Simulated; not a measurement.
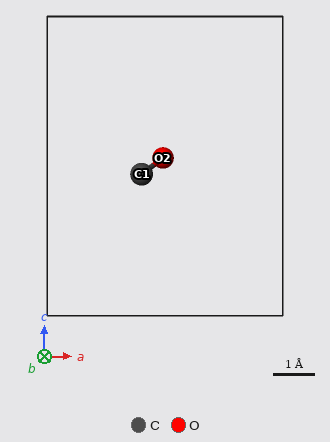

**Figure 1.** The input geometry (ball-and-stick view of the cell of the calculation, with the vacuum cut short, along the b axis; atoms are numbered from 1 in the order of the input). Near neighbours in the crystal (not all of them lie inside the picture): C has 1 O at 1.14 Å; O has 1 C at 1.14 Å.

Single-point calculation, with input and output: CO

The run: single-point calculation of CO (molecule in a box, 2 atoms in the cell). Method and program: DFT PBE+D3(BJ), scalar-relativistic, plane waves, PAW, no spin polarisation.

The structure derives from an entry of the Crystallography Open Database. It belongs to a series of runs on one base structure; here: the molecular layer at its places in the relaxed adsorbed structure. Figures and captions count atoms from 1; the log counts them from 0 in places.

## The input
```yaml
crystal:
  lattice:
    - [6.7177132074, 0.0, 0.0]
    - [-3.3588566037, 5.8177102929, 0.0]
    - [0.0, 0.0, 20.8582444476]
  atoms:
    - { symbol: C, position: [0.4005246548, 0.8029930512, 0.6599666615] }
    - { symbol: O, position: [0.4917426289, 0.985584561, 0.6792564353] }
basis:
  ecutwfc: 420
kpoints:
  mp_grid: { grid: [3, 3, 1] }
hamiltonian:
  xc: pbe
  dispersion: d3bj
scf:
  occupations: { method: gaussian, width: 0.1 }
output:
  forces: true
  eigenvalues: true
  write_density: true
  volumetric_format: npy
efield:
  axis: 3
  dipole_correction: true
  ramp_width: 0.04
```

Launched with:
```bash
dft run input.yaml --threads 4 --pin off --max-ram 10240MiB --backend cpu --events-out ev --progress --plain --runs-dir out
```

## What the program printed
```
Engine: dft, aarch64-unknown-linux-gnu
Pseudopotentials: kind: paw
Pseudopotential: C, paw, valence charge 4, recommended cutoff 420 eV (normal), C.paw
Pseudopotential: O, paw, valence charge 6, recommended cutoff 420 eV (normal), O.paw
Functional definition: PBE
  parameter kappa = 0.804
  parameter beta = 0.06672455060314922
  exchange = pbe_x(kappa = kappa, mu = beta*pi^2/3)
  correlation = pbe_c(beta = beta)
Crystal: 2 atoms, lattice volume = 815.176 Å³
Basis set: ecut = 420 eV, 15969 PW (Γ), exchange–correlation on 90×90×288 points (8 copies of the dense FFT grid, shifted against one another)
Bands: 9, of which v1, the nominal top of the filled ones, is band 5 counted from 1 (4 counted from 0)
Symmetry: 1 space group operations
Space group: P1 (ITA 1), of the structure as read, at distance tolerance 9.3e-5 Å
k-points: 5 of 9 (time reversal used)
Non-local potential: C, projectors of the file, l = 0: 2, l = 1: 2, l = 2: 1
Non-local potential: O, projectors of the file, l = 0: 2, l = 1: 2, l = 2: 1
PAW form: soft (Blöchl's): semilocal exchange-correlation on the pseudo side does not see the compensation charge
PAW one-centre angular grid: C, 110 points (default); XC on 64 Gauss nodes
PAW one-centre angular grid: O, 110 points (default); XC on 64 Gauss nodes
Initial density: superposition of atomic densities (neutral atoms: chi_scale 0, normalization atom), corrected by the library's trained network
Initial wavefunctions: pseudopotential atomic-orbital guess
Functional: x = pbe(κ = 0.804, μ = 0.2195149727645171), c = pbe(β = 0.06672455060314922)
SCF iter   1: F=—  HF=-816.618723 eV  |F-HF|=—  |Δ(HF+E_count)|=         —  Δρ=1.62e-3  dr2=1.58e-2  ethr=1.77e-3  p=-0.007 e·Å  D=-1.46e-3 V/Å  ΔV_dip=0.03 eV  dr2_dipole=9.86e-5  V_vac-E_F(+/−)=5.50/5.47 eV  ⟨swp⟩=5.6  Hψ=323  notcnv=0
efield: sawtooth ramp at fractional position 0.1496 (placed from the atoms, in the widest stretch of the axis that holds none; the zero of the levels goes with the place), width 0.0400; the density the first Hamiltonian is built on has a dipole p = -0.007 e·Å; the dipole correction subtracts the counter field D = -1.46e-3 V/Å, which shifts the + side's vacuum level by +0.03 eV against the − side's; the planar-averaged density in the ramp window peaks in size at 5.4e-7 e/Å³
preconditioner: auto → Resta (q_TF=auto, 1.310 Å⁻¹)  ε∞=1.1  [insulator: Δε(μ)=6.930 eV  Ē_g=10.650 eV  σ=0.100 eV  W_gap=1.00  n_scr=38 (ndim 8)  ℏωp=3.7 eV  f_vac=0.896  D(μ)=0.00/eV (n_scr^D=0)  ε∞_Penn≈1.1  vacuum switching on, ρ_ref=8.2e-3 e/Å³]
SCF iter   2: F=—  HF=-816.623645 eV  |F-HF|=—  |Δ(HF+E_count)|=   4.92e-3  Δρ=1.29e-3  dr2=1.25e-2  ethr=1.58e-4  p=0.008 e·Å  D=1.79e-3 V/Å  ΔV_dip=-0.04 eV  dr2_dipole=1.69e-6  V_vac-E_F(+/−)=5.51/5.55 eV  ⟨swp⟩=2.0  Hψ=129  notcnv=0
SCF iter   3: F=—  HF=-816.621685 eV  |F-HF|=—  |Δ(HF+E_count)|=   1.96e-3  Δρ=3.64e-4  dr2=6.18e-4  ethr=1.25e-4  p=0.006 e·Å  D=1.35e-3 V/Å  ΔV_dip=-0.03 eV  dr2_dipole=9.06e-6  V_vac-E_F(+/−)=5.53/5.56 eV  ⟨swp⟩=2.2  Hψ=70  notcnv=0
SCF iter   4: F=—  HF=-816.623028 eV  |F-HF|=—  |Δ(HF+E_count)|=   1.34e-3  Δρ=7.62e-5  dr2=1.94e-5  ethr=6.18e-6  p=0.012 e·Å  D=2.64e-3 V/Å  ΔV_dip=-0.06 eV  dr2_dipole=4.04e-7  V_vac-E_F(+/−)=5.53/5.58 eV  ⟨swp⟩=3.2  Hψ=91  notcnv=0
SCF iter   5: F=—  HF=-816.623259 eV  |F-HF|=—  |Δ(HF+E_count)|=   2.31e-4  Δρ=1.43e-5  dr2=6.48e-7  ethr=1.94e-7  p=0.013 e·Å  D=2.98e-3 V/Å  ΔV_dip=-0.06 eV  dr2_dipole=6.52e-9  V_vac-E_F(+/−)=5.52/5.59 eV  ⟨swp⟩=2.0  Hψ=81  notcnv=0
SCF iter   6: F=-816.623274 eV  HF=-816.623274 eV  |F-HF|=1.85e-7  |Δ(HF+E_count)|=   1.56e-5  Δρ=2.44e-6  dr2=1.78e-8  ethr=1.00e-9  p=0.014 e·Å  D=3.04e-3 V/Å  ΔV_dip=-0.06 eV  dr2_dipole=2.16e-12  V_vac-E_F(+/−)=5.52/5.59 eV  ⟨swp⟩=13.6  Hψ=355  notcnv=0
SCF 1 converged in 6 iterations: F = -816.623274 eV  dr2 = 1.78e-8
  greatest PAW one-centre occupation: 0.895 electrons in one spin orbital (limit 2), on the O atom at site 1 (counted from 0), in its partial waves of l = 0
SCF converged after 6 iterations
Free energy (F): -816.623274 eV
Harris-Foulkes:  -816.623274 eV  (|F-HF|=1.85e-7)
Internal energy: -816.623274 eV  (E = F + TS)
E sigma→0 (E₀):  -816.623274 eV
Fermi energy:    -5.314221 eV
Dipole field:    D = 0.003038 V/Å  (p = 0.013684 e·Å, saw-weighted, corrected)
Work function:   Φ+ = 5.5243 eV   Φ− = 5.5877 eV
Levels:          The Fermi level and band energies are counted from a zero that moves with the ramp; work functions are not
--- Per-component energies (eV) ---
  E_band       = -149.289239
  E_kinetic    = 253.006196
  E_local      = -1771.872148  (includes V_loc(G=0)·N_el)
  E_nonlocal   = 77.828386
  E_hartree    = 740.190053
  E_xc         = -117.137108
  E_vxc        = -147.067387  (∫ρ·V_xc dr)
  E_paw        = -256.641505  (= ΣΔE_a)
  E_vpaw       = -41.564811  (= ΣTr[D̂ρ^β])
  E_aug_tail   = 0.002445  (compensation charges beyond the density's cutoff)
  E_efield     = 0.000021  (sawtooth field / dipole correction)
  E_vefield    = -0.001181  (∫n·V_field dr)
  E_ewald      = 258.014114
  E_disp       = -0.013729  (pairwise vdW)
  E_smearing   = -0.000000  (= −TS)
  E_closure    = 0.000000  (closes the sum)
  Σ components = -816.623274   (vs F -816.623274, Δ=0.00e0)
--- Forces (eV/Å), atoms counted from 1 ---
  atom   1  C     -0.00004531     0.07932869     0.02909504
  atom   2  O      0.00003770    -0.07917349    -0.02908023
  max |Σ_I F_I| component: 1.55e-4 eV/Å
--- Band table (eV; the first three rows and the last of 5) ---
  k-point 0: bands = ["-28.9574", "-13.8672", "-11.5170", "-11.5154", "-8.7924", "-1.8255", "-1.8057", "-0.3052", "0.2978"]
  k-point 1: bands = ["-28.9574", "-13.8686", "-11.5171", "-11.5163", "-8.7837", "-1.8225", "-1.7776", "0.0803", "0.7746"]
  k-point 2: bands = ["-28.9574", "-13.8679", "-11.5174", "-11.5166", "-8.7861", "-1.8461", "-1.8109", "0.1677", "0.7706"]
  k-point 4: bands = ["-28.9574", "-13.8679", "-11.5174", "-11.5166", "-8.7861", "-1.8462", "-1.8110", "0.1676", "0.7706"]
```

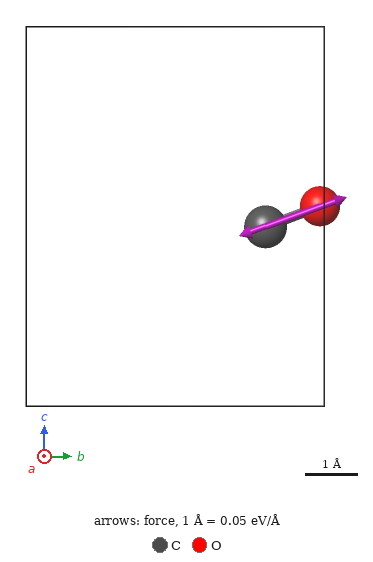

**Figure 2.** Forces on the atoms as pink arrows (ball-and-stick view of the cell of the calculation, with the vacuum cut short, along the a axis; atoms are numbered from 1 in the order of the input). The largest act on C1 (0.08 eV/Å); O2 (0.08 eV/Å). The geometry is not a stationary point of this energy.

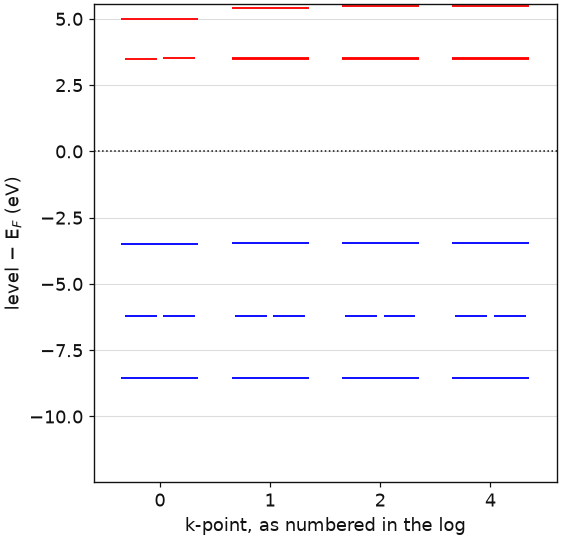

**Figure 3.** Kohn–Sham levels near the Fermi level (dotted) at the few k-points that the log prints; levels within 0.02 eV of each other stand side by side. Among these points the highest filled and lowest empty levels are 6.94 eV apart, which is the gap on the mesh.

## Results in brief

- outcome: converged
- electrons treated: 10
- free energy: −816.6233 eV
- Fermi energy: −5.314 eV
- gap on the k-point mesh: 6.94 eV
- largest force (length of the vector): 0.084 eV/Å
- hardware: 4 threads of Arm Neoverse V2, 24 GiB of memory available, shared host
- wall time: 1.5 s (CPU time 5.3 s)
- peak memory: 0.78 GiB
